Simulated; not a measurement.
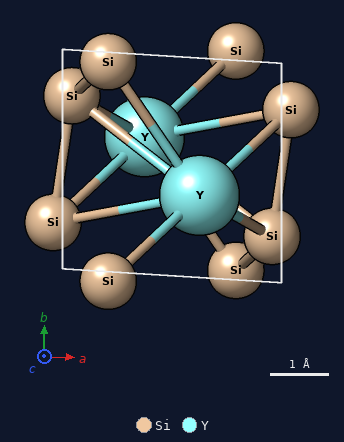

Figure 1. The input geometry (ball-and-stick view of the cell of the calculation, along the c axis). Near neighbours in the crystal (not all of them lie inside the picture): Si has 3 Si at 2.34 to 2.41 Å and 6 Y at 3.04 to 3.17 Å; Y has 12 Si at 3.04 to 3.17 Å.

YSi$_{2}$: single-point calculation

System: YSi$_{2}$ (6 atoms in the cell).
Method: DFT, r2SCAN, plane waves, PAW, no spin polarisation.

The structure derives from a Materials Project entry.

## Input file
```yaml
crystal:
  lattice:
    - [2.8069547809, -2.8057499463, 0.0]
    - [2.8069547809, 2.8057499463, 0.0]
    - [-2.7032999449, 0.0, 7.3141669541]
  atoms:
    - { symbol: Si, position: [0.0429954, 0.7914055, 0.58513217] }
    - { symbol: Si, position: [0.9570046, 0.2085945, 0.41486783] }
    - { symbol: Si, position: [0.2085945, 0.9570046, 0.91486783] }
    - { symbol: Si, position: [0.7914055, 0.0429954, 0.08513217] }
    - { symbol: "Y", position: [0.62554272, 0.37445728, 0.75] }
    - { symbol: "Y", position: [0.37445728, 0.62554272, 0.25] }
basis:
  ecutwfc: "300 eV"
  ecutrho_ratio: 4
kpoints:
  mp_grid: { grid: [8, 8, 4] }
hamiltonian:
  xc: r2scan
scf:
  occupations: { method: tetrahedron_uncorrected }
  mixing: { preconditioner: kerker_dos }
output:
  forces: true
  stress: true
```

Hardware: 8 threads of Arm Neoverse V1, 24 GiB of memory available, shared host.

Command:
```bash
dft run input.yaml --threads 8 --pin off --max-ram 15360MiB --backend cpu --events-out ev --progress --plain --runs-dir out
```

## What the program printed
```
Warning: basis.ecutwfc = 300 eV is below the records' recommended 500 eV, and the density's cutoff is lower with it unless basis.ecutrho_ratio is high enough to keep the records' density cutoff: compare with a run at a higher cutoff
Warning: basis.ecutrho_ratio = 4 (ecutrho = 1200 eV) is below the records' recommended 2000 eV
Engine: dft, aarch64-unknown-linux-gnu
Pseudopotentials: kind: paw
Pseudopotential: Si, paw, valence charge 4, recommended cutoff 500 eV (meta_gga), Si.paw
Pseudopotential: Y, paw, valence charge 11, recommended cutoff 500 eV (meta_gga), Y.paw
Functional definition: r2SCAN
  parameter k0 = 0.174
  parameter k1 = 0.065
  parameter a1 = 4.9479
  exchange = r2scan_x(k0 = k0, k1 = k1, a1 = a1)
  correlation = r2scan_c
Crystal: 6 atoms, lattice volume = 115.207 Å³
Basis set: ecut = 300 eV, 1375 PW (Γ), exchange–correlation on 96×96×180 points (64 copies of the dense FFT grid, shifted against one another)
Bands: 25, of which v1, the nominal top of the filled ones, is band 19 counted from 1 (18 counted from 0)
Symmetry: 4 space group operations
Space group: C2/c (ITA 15), of the structure as read, at distance tolerance 4.9e-5 Å
k-points: 78 of 256
Non-local potential: Si, projectors of the file, l = 0: 2, l = 1: 2, l = 2: 2
Non-local potential: Y, projectors of the file, l = 0: 3, l = 1: 2, l = 2: 2, l = 3: 1
PAW form: soft (Blöchl's): semilocal exchange-correlation on the pseudo side does not see the compensation charge
PAW frozen core: Si, regenerated for the run's functional (the file was generated under x = pbe(κ = 0.804, μ = 0.2195149727645171), c = pbe(β = 0.06672455060314922))
PAW frozen core: Y, regenerated for the run's functional (the file was generated under x = pbe(κ = 0.804, μ = 0.2195149727645171), c = pbe(β = 0.06672455060314922))
PAW one-centre angular grid: Si, 302 points (default); XC on 160 Gauss nodes
PAW one-centre angular grid: Y, 590 points (default); XC on 160 Gauss nodes
Initial density: superposition of atomic densities (neutral atoms: chi_scale 0, normalization atom), corrected by the library's trained network
Initial wavefunctions: pseudopotential atomic-orbital guess
Functional: x = r2scan, c = r2scan; τ floored in thin density (d = 2e-4 eV/Å³)
SCF iter   1: F=—  HF=-10278.824502 eV  |F-HF|=—  |Δ(HF+E_count)|=         —  Δρ=4.84e-3  dr2=2.81e-2  dr2_τ=3.30e-2  ethr=1.77e-3  ⟨swp⟩=6.6  Hψ=10310  notcnv=0
SCF iter   2: F=—  HF=-10278.950166 eV  |F-HF|=—  |Δ(HF+E_count)|=   1.26e-1  Δρ=3.56e-3  dr2=1.87e-2  dr2_τ=1.33e-4  ethr=7.40e-5  ⟨swp⟩=2.7  Hψ=4375  notcnv=0  defer=81
SCF iter   3: F=—  HF=-10278.951227 eV  |F-HF|=—  |Δ(HF+E_count)|=   1.06e-3  Δρ=4.35e-4  dr2=2.57e-4  dr2_τ=2.34e-4  ethr=4.91e-5  ⟨swp⟩=3.4  Hψ=3678  notcnv=0  defer=81
SCF iter   4: F=—  HF=-10278.951553 eV  |F-HF|=—  |Δ(HF+E_count)|=   3.26e-4  Δρ=2.12e-4  dr2=4.22e-5  dr2_τ=1.40e-6  ethr=6.78e-7  ⟨swp⟩=3.3  Hψ=3871  notcnv=0  defer=81
SCF iter   5: F=—  HF=-10278.951590 eV  |F-HF|=—  |Δ(HF+E_count)|=   3.68e-5  Δρ=4.28e-5  dr2=2.16e-6  dr2_τ=3.47e-8  ethr=1.11e-7  ⟨swp⟩=2.2  Hψ=3194  notcnv=0  defer=81
SCF iter   6: F=-10278.951593 eV  HF=-10278.951593 eV  |F-HF|=1.65e-7  |Δ(HF+E_count)|=   3.02e-6  Δρ=9.62e-6  dr2=8.86e-8  dr2_τ=2.09e-9  ethr=2.63e-10  ⟨swp⟩=6.1  Hψ=10240  notcnv=0
SCF 1 converged in 6 iterations: F = -10278.951593 eV  dr2 = 8.86e-8
  greatest PAW one-centre occupation: 0.993 electrons in one spin orbital (limit 2), on the Y atom at site 5 (counted from 0), in its partial waves of l = 0
```

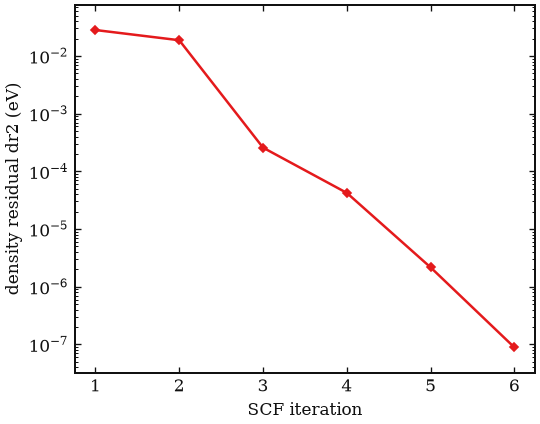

Figure 2. Convergence of the self-consistent field: density residual dr2 against the SCF iteration. The residual falls at every step.

```
SCF converged after 6 iterations
Free energy (F): -10278.951593 eV
Harris-Foulkes:  -10278.951593 eV  (|F-HF|=1.65e-7)
Internal energy: -10278.950978 eV  (E = F + TS)
E sigma→0 (E₀):  -10278.951593 eV
Entropy (-TS):   -0.000615 eV (-0.102 meV/atom)
Fermi energy:    11.104030 eV
--- Per-component energies (eV) ---
  E_band       = -159.231539
  E_kinetic    = 778.491572
  E_local      = -1209.027468  (includes V_loc(G=0)·N_el)
  E_nonlocal   = 198.377855
  E_hartree    = 399.664371
  E_xc         = -546.873938
  E_vxc        = -650.054088  (∫ρ·V_xc dr)
  E_paw        = -7760.909230  (= ΣΔE_a)
  E_vpaw       = -108.627324  (= ΣTr[D̂ρ^β])
  E_aug_tail   = 0.000067  (compensation charges beyond the density's cutoff)
  E_vtau       = 32.278996  (kinetic-family band-sum trace: ∫τ·v_τ [+ j·A + Jᵃ·Aᵃ] dr)
  E_ewald      = -2138.060569
  E_core_change = -0.613639  (= ΣΔE_core)
  E_smearing   = -0.000615  (= −TS)
  E_closure    = 0.000000  (closes the sum)
  Σ components = -10278.951593   (vs F -10278.951593, Δ=0.00e0)
--- Forces (eV/Å), atoms counted from 1 ---
  atom   1  Si    -0.02443200    -0.02407347     0.00434661
  atom   2  Si     0.02443200     0.02407347    -0.00434661
  atom   3  Si     0.02443200    -0.02407347    -0.00434661
  atom   4  Si    -0.02443200     0.02407347     0.00434661
  atom   5  Y     -0.00000000     0.05540044     0.00000000
  atom   6  Y      0.00000000    -0.05540044    -0.00000000
  max |Σ_I F_I| component: 0.00e0 eV/Å
--- Stress (GPa, compression-positive) ---
        0.006807       0.000000      -0.201453
        0.000000       0.004140      -0.000000
       -0.201453      -0.000000       0.147868
  P = ⅓ Tr σ = 0.0529 GPa (0.529 kbar)
--- Band table (eV; the first three rows and the last of 78) ---
  k-point 0: bands = ["-33.3702", "-33.3628", "-12.8725", "-12.7250", "-12.6919", "-12.6904", "-12.6890", "-12.6873", "-1.7533", "0.4625", "1.7849", "7.2239", "7.3341", "7.3400", "8.4935", "8.4958", "8.6692", "9.9416", "10.1245", "10.6839", "12.2972", "12.8668", "12.9182", "12.9344", "12.9511"]
  k-point 1: bands = ["-33.3691", "-33.3639", "-12.8515", "-12.7470", "-12.6984", "-12.6982", "-12.6809", "-12.6807", "-1.5669", "-0.2120", "2.7105", "6.0262", "7.3413", "7.3419", "8.4933", "8.4943", "8.8326", "9.4128", "11.2426", "11.5290", "12.3193", "12.3255", "12.7508", "12.9963", "13.5149"]
  k-point 2: bands = ["-33.3665", "-33.3665", "-12.7997", "-12.7997", "-12.7017", "-12.7017", "-12.6771", "-12.6771", "-1.0289", "-1.0289", "4.2811", "4.2811", "7.3486", "7.3486", "8.4933", "8.4933", "8.9877", "8.9877", "12.0702", "12.0702", "12.6328", "12.6328", "13.2741", "13.2741", "13.3098"]
  k-point 77: bands = ["-33.3523", "-33.3523", "-12.8278", "-12.8278", "-12.8158", "-12.8158", "-12.7445", "-12.7445", "0.7336", "0.7336", "2.7913", "2.7913", "5.9044", "5.9044", "7.2941", "7.2941", "7.7949", "7.7949", "11.0543", "11.0543", "13.2485", "13.2485", "14.9459", "14.9459", "15.0211"]
```

## Key numbers

| quantity | value |
| --- | --- |
| outcome | converged |
| space group (tolerance 0.01 Å) | C2/c (15) |
| electrons treated | 38 |
| free energy | −10278.9516 eV |
| Fermi energy | 11.104 eV |
| pressure | 0.05 GPa |
| largest force (length of the vector) | 0.055 eV/Å |
| wall time | 2.5 s (CPU time 18 s) |
| peak memory | 0.56 GiB |

## Remarks

Settings noted for this run: scf.occupations.width = null, scf.occupations.method = "tetrahedron_uncorrected", scf.mixing.preconditioner = "kerker_dos", basis.ecutwfc = "300 eV". These settings are looser than, or depart from, a standard set-up, so the numbers are not reference values for this system. The program warns: the cutoff is below the recommended one.
